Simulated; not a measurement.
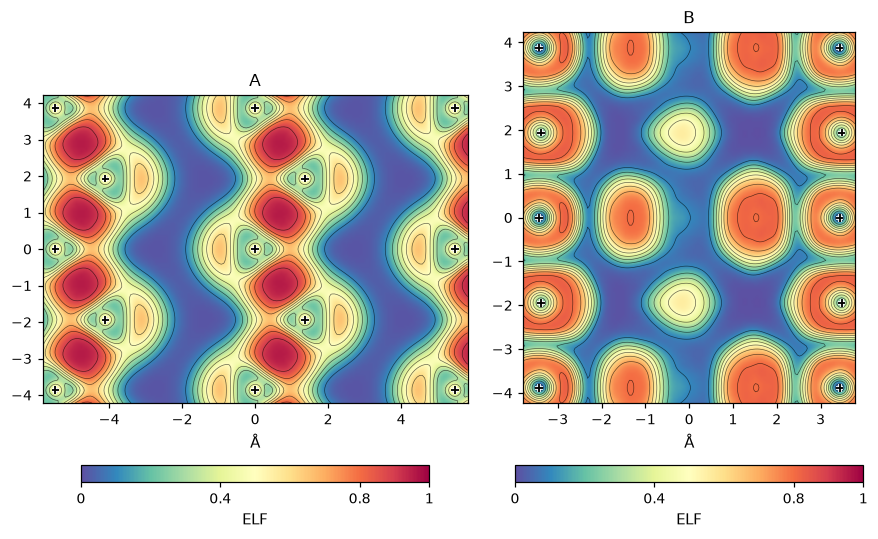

The electron localisation function of 2 systems, each on a plane through atoms (crosses mark nuclei in the plane).

Method: DFT PBE, scalar-relativistic, plane waves, PAW.

System 1: Si, the (101) plane of the conventional cell. Space group Fd-3m; a cell that goes back to a database of computed crystals (as listed there, or changed since), not necessarily the ambient phase.

System 2: Nb$_{2}$O$_{5}$, the (110) plane of the calculation cell. Space group Cmmm; a cell that goes back to a database of computed crystals (as listed there, or changed since), not necessarily the ambient phase.

### Match each panel to its system.

Panel A is system 1, Si: the plane holds Si. Si–Si (2.37 Å): the ELF peaks at about 0.95 between the atoms: a covalent bond. Panel B is system 2, Nb$_{2}$O$_{5}$: the plane holds Nb and O.

Run times: of two timed runs behind this (PBE cell relaxation; inputs of 2 to 14 atoms), the shorter needed 2.1 s of wall time and the longer 81 s, on 2 to 4 threads of Arm Neoverse N1 or Intel Xeon at 2.5 GHz (Skylake/Cascade Lake). The hosts were shared, and the program was a development build.
